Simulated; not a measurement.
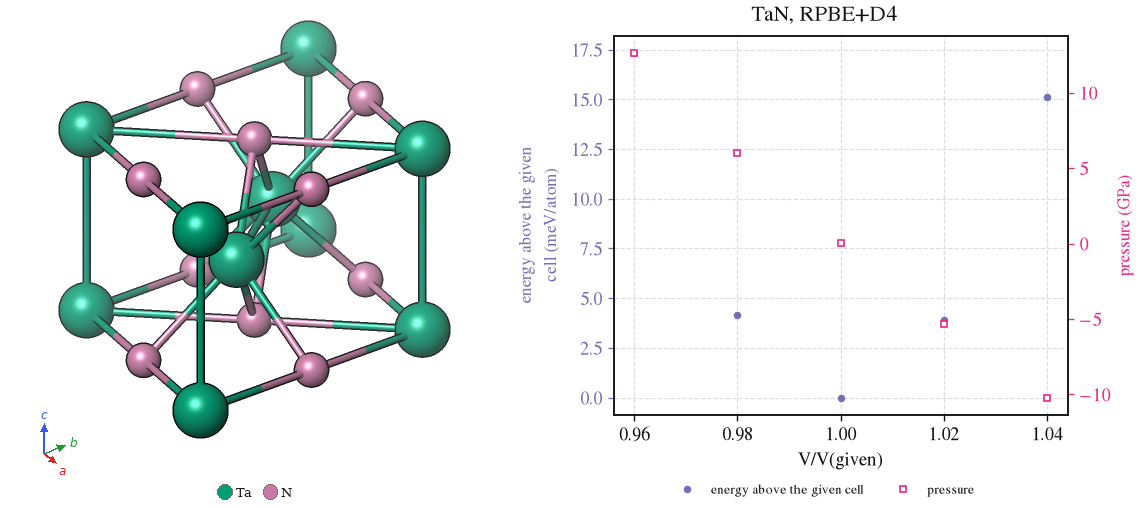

Figure. Energy above the given cell and pressure against V/V(given) for TaN, space group P6/mmm (No. 191). The conventional cell is drawn beside the plot.

V(given) is 11.49 Å³/atom.

The energy above the given cell is 17.31 meV/atom at V/V(given) 0.96 and 15.13 meV/atom at 1.04; the lowest computed point is at V/V(given) 1.00 (0.00 meV/atom), and no other minimum shows. The pressure falls from 12.60 GPa at V/V(given) 0.96 to −10.21 GPa at 1.04, and changes sign near 1.00. The bulk modulus is 282 GPa. The bulk modulus pressure slope is 4.11. The gap on the k mesh is 0 eV.

Calculation: plane-wave density functional theory, PAW datasets, Gaussian smearing 0.05 eV: equation of state, the given zero-pressure cell scaled in volume with shape and atoms relaxed (as far as symmetry leaves them free). Level: RPBE with D4, collinear spin. The state reached is without moments.

```tsv
setting	value
exact exchange fraction	0
fraction rule	fixed
exchange screening	0 1/Å
wave cutoff	420 eV
k mesh	6×6×8
```

Cell as given: a = 5.229 Å, b = 5.229 Å, c = 2.912 Å, α = 90.00°, β = 90.00°, γ = 120.00°; 6 atoms.

Caveats: no spin-orbit coupling, which matters for these elements; in some of the runs the starting moments died away.

Run times: 5 of the runs behind this (inputs of 6 atoms) took 12 to 14 s of wall time each (median 13 s), on 4 threads of Arm Neoverse V1. Launch command: `dft run input.yaml --threads 4 --pin off --max-ram 8192MiB --backend cpu --events-out ev --progress --plain --runs-dir out`. The hosts were shared, and the program was a development build.
